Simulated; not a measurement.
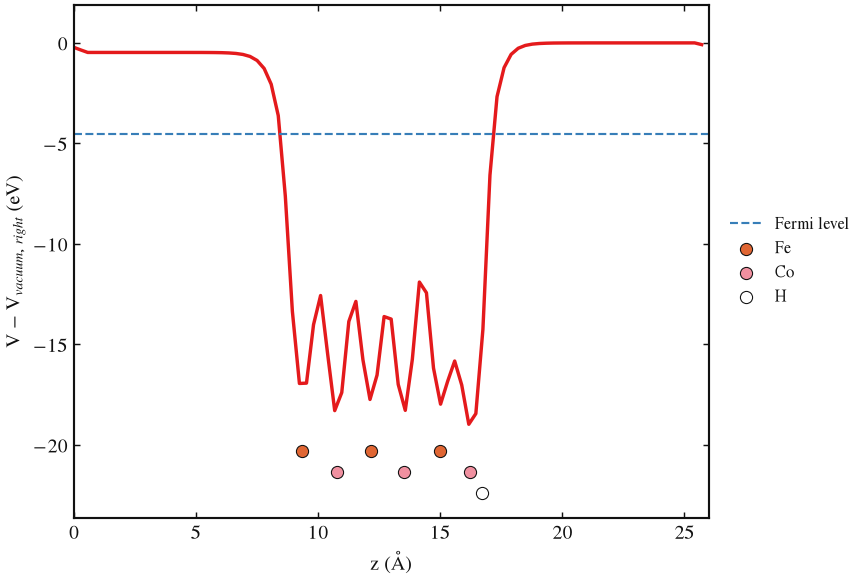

Plane-averaged electrostatic potential energy of an electron across the slab; circles at the bottom mark the heights of the atoms.

This input was run:

```
crystal:
  lattice:
    - [2.8004162579, 0.0, 0.0]
    - [0.0, 2.8004162579, 0.0]
    - [0.0, 0.0, 26.0010406447]
  atoms:
    - { symbol: Fe, position: [0.5, 0.5, 0.3269099924], spin: 3.21 }
    - { symbol: Co, position: [0.0, 0.0, 0.3807619958], spin: 1.97 }
    - { symbol: Fe, position: [0.5, 0.5, 0.4346139992], spin: 2.99 }
    - { symbol: Co, position: [0.0, 0.0, 0.48745111], spin: 1.94 }
    - { symbol: Fe, position: [0.5, 0.5, 0.5438155382], spin: 2.86 }
    - { symbol: Co, position: [0.0, 0.0, 0.5914735573], spin: 2.01 }
    - { symbol: H, position: [0.3333333333, 0.3333333333, 0.6098698272], spin: 1.0 }
basis:
  ecutwfc: 420
kpoints:
  mp_grid: { grid: [10, 10, 1] }
hamiltonian:
  xc: pbesol
scf:
  occupations: { method: gaussian, width: 0.1 }
output:
  forces: true
  stress: true
  eigenvalues: true
  populations: true
  write_density: true
  write_potential: true
  elf: true
  volumetric_format: npy
magnetization:
  spin_polarized: true
efield:
  axis: 3
  dipole_correction: true
  ramp_width: 0.04
```

Run as:
```bash
dft run input.yaml --threads 4 --pin off --max-ram 10240MiB --backend cpu --events-out ev --progress --plain --runs-dir out
```

> Read off the work function of each face.

The work function is 4.52 eV at the right face and 4.04 eV at the left.

> How thick are slab and vacuum?

The outermost atoms are 7.4 Å apart, which leaves 18.6 Å of vacuum in a cell 26.0 Å high.

> Do the two faces differ, and what does that say about the slab's dipole?

The vacuum level is 0.48 eV higher at the right than at the left, so the slab carries a dipole along its normal; the ramp in the vacuum, at or near the edge of the plot, is the dipole correction that keeps each side flat.

The atoms aren't at rest in this cell (largest force 3.1 eV/Å), so the relaxed material can differ.

Cost: the PBEsol single point behind this (7 atoms in its input) needed 50 s on 4 threads of Arm Neoverse V2, with a peak memory of 1.1 GiB. The host was shared, so the time is rough. The program was a development build.
